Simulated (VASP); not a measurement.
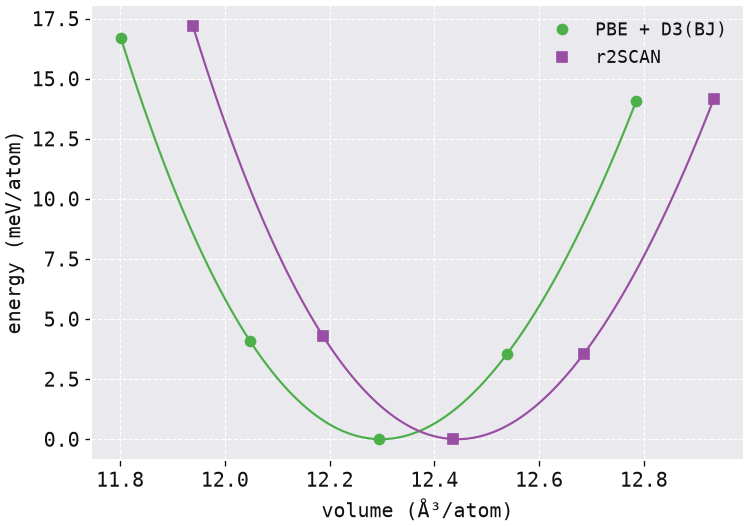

Method: plane-wave DFT, no spin polarisation; energies at scaled volumes of the given cell, shape and fractions fixed, counted from the fit's minimum, third-order Birch-Murnaghan fit (VASP 6.6.1). All runs: no spin polarisation.

- k mesh: 8×8×8
- occupations: Fermi–Dirac
- smearing width: 0.05 eV
- potentials: VASP PAW PBE potentials, recommended
- wave cutoff: 520 eV

**Figure.** Energy against volume, with one curve for each functional, for HfC (space group Fm-3m).

The fitted equilibrium volumes, smallest first, are PBE + D3(BJ) 12.298, r2SCAN 12.444 Å³/atom. The fitted bulk moduli, smallest first, are PBE + D3(BJ) 249, r2SCAN 251 GPa.

Run times: 12 timed runs behind this (inputs of 2 atoms) needed 7.1 s to 4.3 min of wall time each (median 42 s), on one MPI rank of AMD EPYC 7R13 (Zen 3). The hosts were shared with other jobs, which can slow a run.
